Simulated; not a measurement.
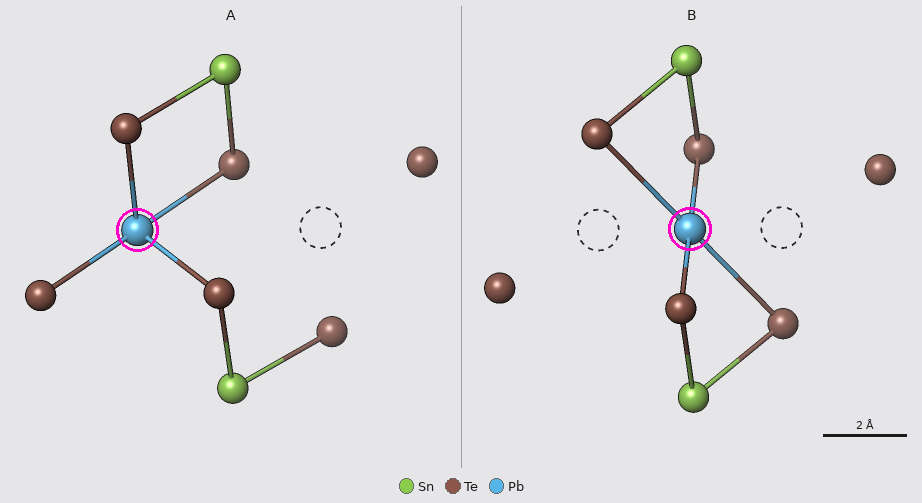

A vacancy jump of lead in SnTe₂Pb (R-3m phase), in a neutral cell with 15 atoms, whose images lie 9.0 Å apart. One frame is the relaxed vacancy; in the other the neighbouring Pb atom (ringed) was set half-way along its jump of 4.50 Å and all atoms were relaxed in the symmetry of that start. Dashed circles mark empty sites. The picture is a ball-and-stick view of the slice 3.8 Å thick through the jump, out to 5.4 Å from its middle, seen across the jump.

Method: DFT PBEsol, scalar-relativistic, plane waves, PAW. (plane-wave cutoff 420 eV; k-point mesh 3 × 3 × 4; occupations gaussian; smearing width 0.1 eV; no spin polarisation; atoms relaxed in a fixed cell; force threshold 0.02 eV/Å).

> Which frame is the half-way one, and how far apart are the two in energy?

Frame B is the half-way start after relaxation. It lies 1.12 eV above the relaxed vacancy. The atom stays half-way, on the straight line. The symmetry of the start was kept and can hold it there, so for a path with one hump at the middle this is the barrier or an upper bound to it. There it has 2 Te as nearest neighbours, the closest at 2.95 Å. Both cells are metallic on the mesh.

Of two of the runs behind this (PBEsol relaxation; inputs of 15 atoms), the shorter took 42 s of wall time and the longer 2.7 min, on 4 threads (processor not recorded). Launch command: `dft run input.yaml --threads 4 --pin off --max-ram 9216MiB --backend cpu --events-out ev --progress --plain --runs-dir out`. The program was a development build.
